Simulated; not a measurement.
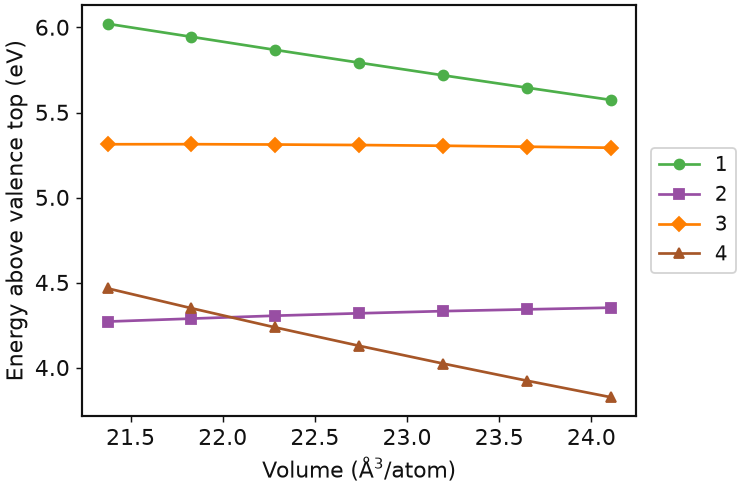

Lowest conduction level at each named k point, counted from the valence-band top at Γ. The curves are numbered.

System: zincblende MgS, space group F-43m, 2 atoms in the primitive cell. The cell is scaled uniformly. Level of theory: r2SCAN, built-in PAW, no spin polarisation, no spin-orbit coupling, 8×8×8 k mesh, 500 eV cutoff.

Which curve belongs to which k point: K, L, X and Γ?

Answer. 1 is L; 2 is X; 3 is K; 4 is Γ. Γ falls by 0.64 eV, X rises by 0.08 eV, K stays within 0.02 eV and L falls by 0.45 eV.

Does the lowest of these conduction levels change place?

Answer. Going by straight lines between the points, the lowest is the one at X up to about 22.04 Å³/atom and the one at Γ beyond. With the valence top at Γ, the lowest of these transitions turns from indirect to direct near 22.04 Å³/atom.

The PAW data sets were made with another functional. LDA, GGA and most meta-GGA functionals understate gaps. The usual form of MgS is rocksalt.

Cost: 7 timed runs behind this (r2SCAN single point; inputs of 2 atoms) needed 8.1 to 13 s of wall time each (median 11 s), on 2 threads of Intel Xeon at 2.5 GHz (Skylake/Cascade Lake). The hosts were shared, so the times are rough. The program was a development build.
